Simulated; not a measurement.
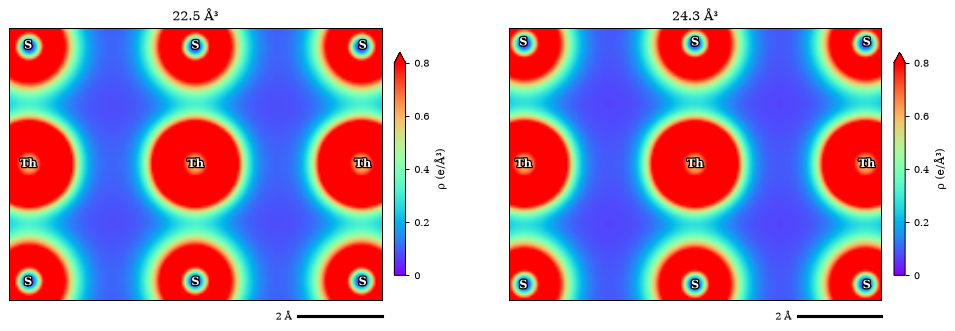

ThS. The valence pseudo-density of cells scaled evenly to different volumes (given per atom above each panel), on the (011̄) plane of each (indices in the axes of the cell below), at one length scale and on one colour scale.

All numbers below come from Kohn-Sham DFT of a periodic cell, PBE, built-in PAW.

In a PAW calculation such maps are meaningful between the atoms, not at the nuclei.

The largest cell:

```cif
data_structure
_symmetry_space_group_name_H-M 'P 1'
_symmetry_Int_Tables_number 1
_cell_length_a 4.0966
_cell_length_b 4.0966
_cell_length_c 4.0966
_cell_angle_alpha 60.000
_cell_angle_beta 60.000
_cell_angle_gamma 60.000
_cell_volume 48.61
loop_
_atom_site_label
_atom_site_type_symbol
_atom_site_fract_x
_atom_site_fract_y
_atom_site_fract_z
_atom_site_occupancy
Th1 Th 0.00000 0.00000 0.00000 1
S1 S 0.50000 0.50000 0.50000 1
```

| volume (Å³/atom) | Th–S contact in the plane (Å) | ρ at its midpoint (e/Å³) | pressure (GPa) | 
| --- | --- | --- | --- |
| 22.47 | 2.822 | 0.322 | 5.1 | 
| 23.39 | 2.860 | ? | ? | 
| 24.31 | 2.897 | 0.280 | −4.2 | 

What values belong in the row with question marks?

Over the known rows ln ρ falls by 1.86 per Å of Th–S distance (the line through the two), which gives 0.300 e/Å³ at 2.860 Å; the calculation gives 0.300 e/Å³. For the pressure, a straight line in volume between the neighbouring rows gives 0.4 GPa; the calculation gives −0.1, lower because pressure rises ever faster on compression.

Cost: 3 timed runs behind this (PBE single point; inputs of 2 atoms) took 1.1 to 1.2 s of wall time each, on 2 threads of Arm Neoverse V1. Launch command: `dft run input.yaml --threads 2 --pin off --max-ram 5120MiB --backend cpu --events-out ev --progress --plain --runs-dir out`. The hosts were shared with other jobs. The program was a development build.
